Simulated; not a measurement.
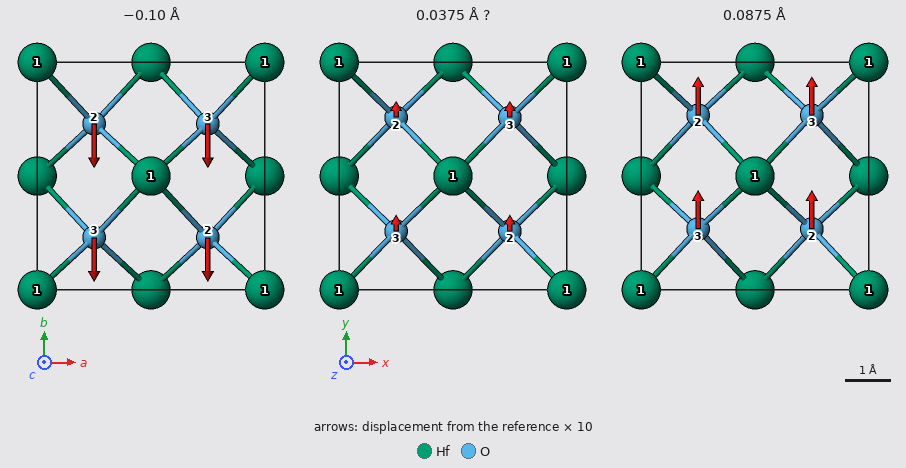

Energy scan for solid HfO2 (Fm-3m), in which the whole O sublattice is shifted rigidly, along Cartesian [0 1 0], all else fixed. The picture is a ball-and-stick view of the conventional cell (4 times the calculation's cell), seen along the c axis. Red arrows: displacements from the reference. Lengths and directions refer to the drawn axes.

The calculation used an electronic-structure code, DFT PBE, scalar-relativistic, plane waves, PAW. (plane-wave cutoff 420 eV; k-point mesh 8 × 8 × 8; occupations gaussian; smearing width 0.05 eV; no spin polarisation). Energies (free energies at the smearing named) are counted from the relaxed crystal.

```tsv
displacement (Å)	ΔE (meV/cell)
−0.1000	24.4
−0.0500	5.9
0.0000	0.0
0.0125	0.4
0.0250	1.5
0.0375	?
0.0625	9.3
0.0750	13.5
0.0875	18.5
```

**Estimate the missing energy from the other rows, and compare with the calculation.**

A straight line between the two neighbours gives 4.1 meV/cell. A cubic through the four nearest rows (0.0125, 0.0250, 0.0625, 0.0750) gives, with Lagrange weights, (−0.3000)(0.4) + (1.0000)(1.5) + (0.5000)(9.3) + (−0.2000)(13.5) = 3.3 meV/cell. The calculation gives 3.3 meV/cell, so the cubic is right to the digits shown and the straight line 0.8 meV/cell too high, as the curve bends upwards here.

The whole profile:

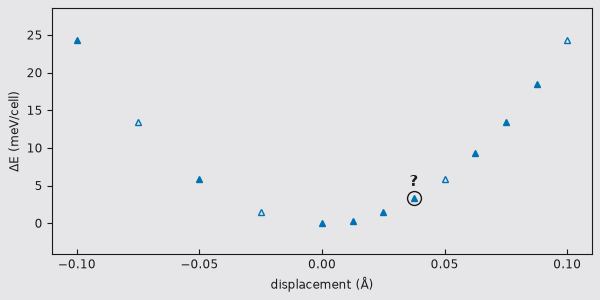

Cost: 9 of the runs behind this (PBE single point; inputs of 3 atoms) took 1.6 to 5 s of wall time each (median 3.9 s), on one thread of Intel Xeon Platinum 8259CL (Skylake/Cascade Lake). Launch command: `dft run input.yaml --threads 1 --pin off --max-ram 2560MiB --backend cpu --events-out ev --progress --plain --runs-dir out`. The hosts were shared with other jobs. The program was a development build.
